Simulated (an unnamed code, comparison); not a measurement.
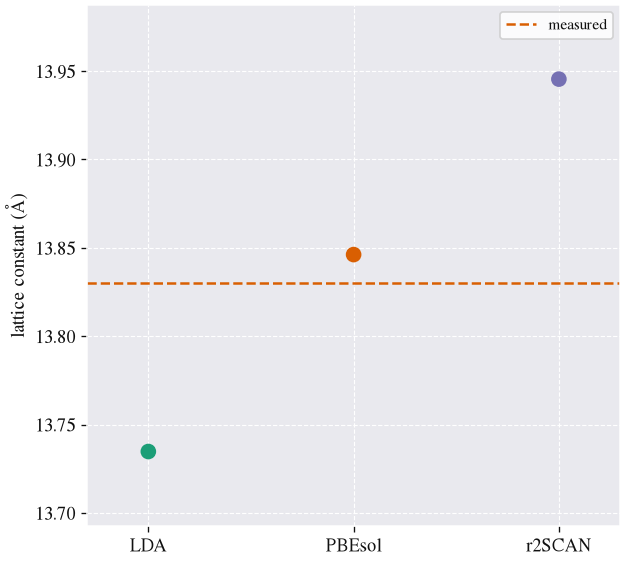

Plotted: lattice constant c (P6_3/mmc, standard setting) by several levels of theory beside the measured value for Nb₂AlC (211 MAX phase), space group P6_3/mmc (No. 194).

Method: density functional and related methods for the ideal system with static nuclei, beside a published experiment (unnamed code).

The measurement: X-ray diffraction; commercial MAX powder, 95% pure.

Settings: LDA: 420 eV, k mesh 15×15×4, own relaxed cell; PBEsol: 420 eV, k mesh 15×15×4, own relaxed cell; r2SCAN: 500 eV, k mesh 15×15×4, own relaxed cell.

What is the measured value?

Answer. The measured value is 13.83 Å.

Which level comes nearest, and how far is each from the measurement?

Answer. Nearest: PBEsol. From nearest to farthest: PBEsol 13.85 (+0.1 %); LDA 13.73 (−0.7 %); r2SCAN 13.95 (+0.8 %) (values in Å).

Do the levels err to one side?

Answer. The measurement lies within the span of the levels.

Caveats: about the measurement: Commercial 95% pure powder; c taken from the XRD pattern, no uncertainty or refinement given; about the measurement and the calculation: same c axis of the same hexagonal phase; measured presumably at room temperature, computed with static nuclei.

Notes kept with the whole set of runs made for this paper; some concern runs or levels that aren't shown here:
- The LDA cell is sensitive to the k mesh: a moves from 3.088 to 3.076 Å between the 9×9×2 mesh of the earlier, looser relaxation and the final 15×15×4 mesh; a still denser mesh was not tried.
- The levels differ in their occupations: smearing of 0.1 eV for LDA; smearing of 0.15 eV for PBEsol, r2SCAN.
- Plain PBE (with or without D3, U or spin-orbit coupling) is not among the levels shown.

Wall time of the runs with 8 atoms in the input, where recorded: r2SCAN single point, 2.9 s on 4 threads; LDA single point, 4 s on 2 threads; PBEsol cell relaxation, 23 s on 4 threads; LDA cell relaxation (2 runs), 38 s to 2 min each on 2 threads; r2SCAN cell relaxation (2 runs), 79 to 80 s each on 4 threads. They ran on various Arm Neoverse and Intel Xeon processors. This isn't a like-for-like benchmark. The hosts were shared, so the times are rough. The unnamed code was a development build.
